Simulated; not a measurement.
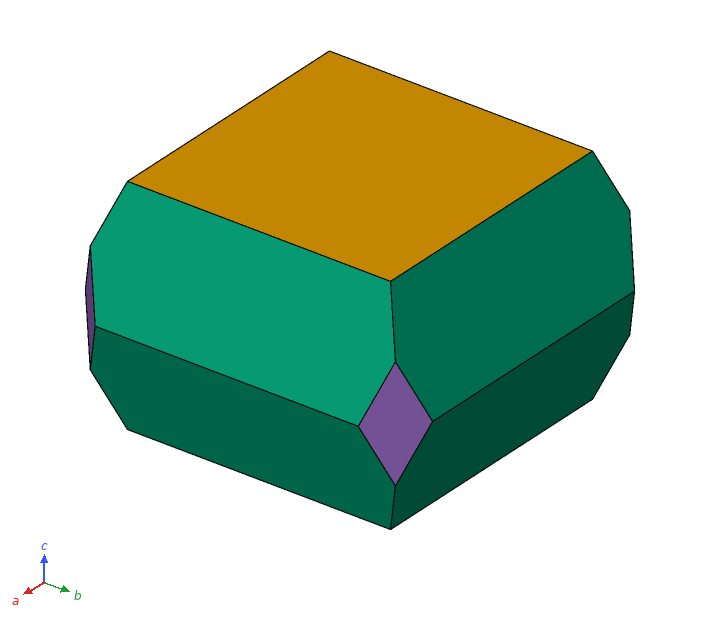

The shape was computed with the Donnay–Harker form of the Bravais–Friedel law: planes with larger spacing d grow more slowly and so show as larger faces; centring, glide planes and screw axes halve or divide d. Faces of one form share a colour. Cell of Al2Ru: space group I4/mmm (No. 139), a = 3.180 Å, b = 3.180 Å, c = 8.564 Å, α = 90.00°, β = 90.00°, γ = 90.00°. Source: coordinates from a relaxation at fixed volume with DFT PBE, scalar-relativistic, plane waves, PAW. Forms under 0.4 % of the area are left out.

**Give the Miller indices of each colour.**

teal: {101} (d = 2.98 Å, 64 % of the area); yellow: {002} (d = 4.28 Å, 32 % of the area); purple: {110} (d = 2.25 Å, 3 % of the area).

Time and hardware: the PBE fixed-volume relaxation behind this (3 atoms in its input) took 52 s of wall time on one thread (processor not recorded). The program was a development build.
